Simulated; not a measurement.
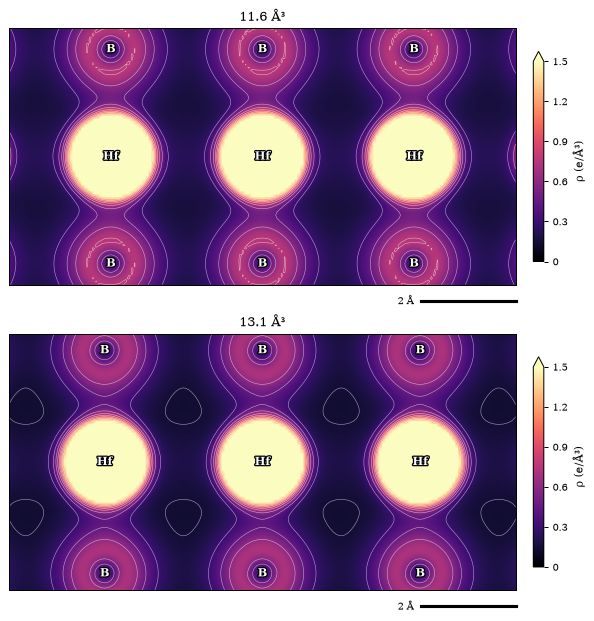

HfB. The valence charge density (pseudo) of cells scaled evenly to different volumes (given per atom above each panel), on the (011̄) plane of each (indices in the axes of the cell below), at one length scale and on one colour scale.

Theory: Kohn-Sham DFT of a periodic cell, LDA, built-in PAW.

The density is the valence pseudo-density of a PAW calculation; it isn't the true density close to the nuclei.

The largest cell:

```yaml
crystal:
  lattice:
    - [0.00000, 2.35531, 2.35531]
    - [2.35531, 0.00000, 2.35531]
    - [2.35531, 2.35531, 0.00000]
  atoms:
    - { symbol: Hf, position: [0.50000, 0.50000, 0.50000] }
    - { symbol: B, position: [0.00000, 0.00000, 0.00000] }
```

| volume (Å³/atom) | Hf–B contact in the plane (Å) | ρ at its midpoint (e/Å³) | pressure (GPa) | 
| --- | --- | --- | --- |
| 11.59 | 2.263 | 0.561 | 35.4 | 
| 12.57 | 2.325 | ? | ? | 
| 13.07 | 2.355 | 0.465 | 4.6 | 

### What values belong in the row with question marks?

Over the known rows ln ρ falls by 2.04 per Å of Hf–B distance (the line through the two), which gives 0.494 e/Å³ at 2.325 Å; the calculation gives 0.494 e/Å³. For the pressure, a straight line in volume between the neighbouring rows gives 15.0 GPa; the calculation gives 13.1, lower because pressure rises ever faster on compression.

Time and hardware: 3 timed runs behind this (LDA single point; inputs of 2 atoms) needed 0.84 to 1.9 s of wall time each, on 2 threads of AMD EPYC 7R43 (Zen 3). Launch command: `dft run input.yaml --threads 2 --pin off --max-ram 5632MiB --backend cpu --events-out ev --progress --plain --runs-dir out`. The hosts were shared, and the program was a development build.
